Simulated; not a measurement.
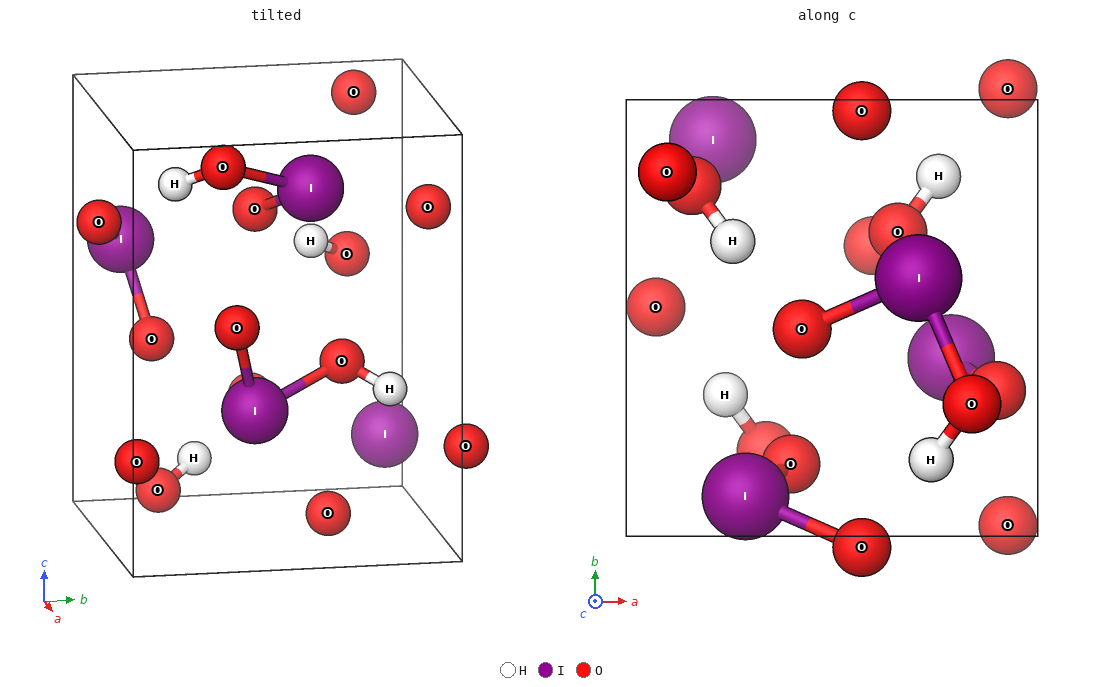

Ball-and-stick model, viewed slightly off an axis and along the c axis. The conventional unit cell is drawn as a box.

HIO3, space group P2_12_12_1 (No. 19), a = 5.448 Å, b = 5.781 Å, c = 7.585 Å, α = 90.00°, β = 90.00°, γ = 90.00°. Origin of the cell: a structure listed in the Materials Project. Earlier steps of the study, as a rule a relaxation of our own, may have changed the cell and positions, so they can lie some per cent off the listed ones. The program was used for an electronic-structure calculation on it.

This one geometry was computed with an electronic-structure code (DFT, plane waves, PAW) at five levels of theory: PBE0, PBE, r2SCAN, PBE with spin-orbit coupling and HSE06.

Which level gives the highest pressure at this volume, and what does that say about its equilibrium volume?

Highest: PBE (6.4 GPa) and PBE with spin-orbit coupling (6.5 GPa), which points to the largest equilibrium volume. Lowest, with the smallest volume: PBE0 (-0.9 GPa) and HSE06 (-0.8 GPa). Levels within 0.5 GPa of each other can't be told apart.

How does the band gap change with the level of theory?

PBE with spin-orbit coupling: a gap of 3.04 eV, indirect; PBE: a gap of 3.23 eV, indirect; r2SCAN: a gap of 3.60 eV, indirect; HSE06: a gap of 4.46 eV, indirect; PBE0: a gap of 5.19 eV, indirect.

Collect the results in a table.

| level | cutoff (eV) | k-mesh of the run's cell | gap (eV) | pressure (GPa) |
| --- | --- | --- | --- | --- |
| PBE0 | 420 | 4×4×2 | 5.19 | -0.9 |
| PBE | 420 | 6×4×4 | 3.23 | 6.4 |
| r2SCAN | 500 | 6×4×4 | 3.60 | 1.1 |
| PBE with spin-orbit coupling | 420 | 6×4×4 | 3.04 | 6.5 |
| HSE06 | 420 | 4×4×2 | 4.46 | -0.8 |

Gaps are taken on the k-mesh, the band path or extra points of each run.

Run times: 5 timed runs behind this (inputs of 20 atoms) took 12 s to 2.6 min of wall time each (median 15 s), on one NVIDIA H100 GPU, with 2 threads of AMD EPYC 7R13 (Zen 3). For example: PBE band structure, 12 s; r2SCAN single point, 14 s; HSE06 single point, 1.9 min; PBE0 single point, 2.6 min. The times give a sense of scale, and aren't a controlled comparison. The hosts were shared with other jobs. The program was a development build.
